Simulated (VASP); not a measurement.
Input

```
SYSTEM = TiSi
PREC     = Accurate       ! precision mode
ENCUT    = 520            ! plane-wave cutoff, eV
EDIFF    = 1E-7           ! SCF threshold, eV
ISMEAR   = 0              ! smearing method
SIGMA    = 0.1            ! smearing width, eV
LREAL    = .FALSE.        ! projectors in reciprocal space
LASPH    = .TRUE.         ! aspherical terms in the spheres
NELM     = 100            ! most SCF steps
ALGO     = Fast           ! electronic algorithm
ISIF     = 2              ! what is computed and relaxed
LWAVE    = .FALSE.        ! write WAVECAR
LCHARG   = .TRUE.         ! write CHGCAR
GGA      = PE             ! functional
LELF     = .TRUE.         ! ELF
LVHAR    = .TRUE.       
NBANDS   = 15             ! bands
```

Launched as:

```sh
cat potpaw_PBE.64/Ti_sv/POTCAR potpaw_PBE.64/Si/POTCAR > POTCAR
mpirun -np 1 vasp_std > vasp.out
```

Below, planes, directions and counts refer to the conventional cell (a = 2.77 Å, b = 2.80 Å, c = 3.80 Å, α = 90.11°, β = 90.62°, γ = 99.98°).

Space group P1; a structure from a database of computed crystals, not necessarily the ambient phase; changed on purpose from its base cell (all atoms moved at random, cell strained at random); not relaxed (largest force 1.9 eV/Å); computed pressure about 5 GPa in this cell.

Method: VASP 6.6.1, Kohn-Sham DFT of a periodic cell, PBE, VASP PAW PBE potentials, recommended.

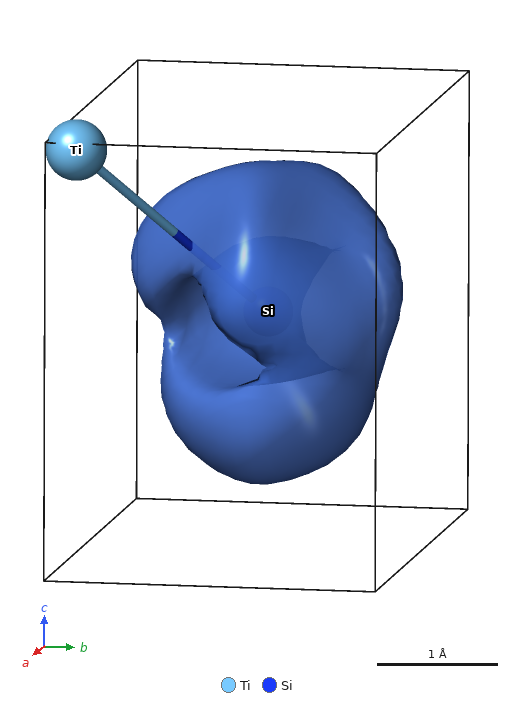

TiSi. Isosurface of the ELF at 0.65 (blue), seen slightly off an axis. Only the valence region is drawn (cores and ρ < 0.01 e/Å³ removed). Sticks mark near contacts.

> Where are the electrons localised?

At this value the surface marks out one region wrapped around Si (its valence shell), counted in one cell of 2 atoms. Any copies at cell faces, edges or corners count once.

Values along the shortest contacts:
Ti–Si (2.45 Å): the ELF peaks at about 0.70 in the valence shell of Si, 0.9 Å from its nucleus, and is about 0.35 at the midpoint. Ti–Ti (2.77 Å): the ELF is about 0.30 at the midpoint.

Time and hardware: the PBE single point behind this (2 atoms in its input) took 5.7 min on one MPI rank of Intel Xeon 6975P-C (Granite Rapids). The host was shared with other jobs, which can slow a run.
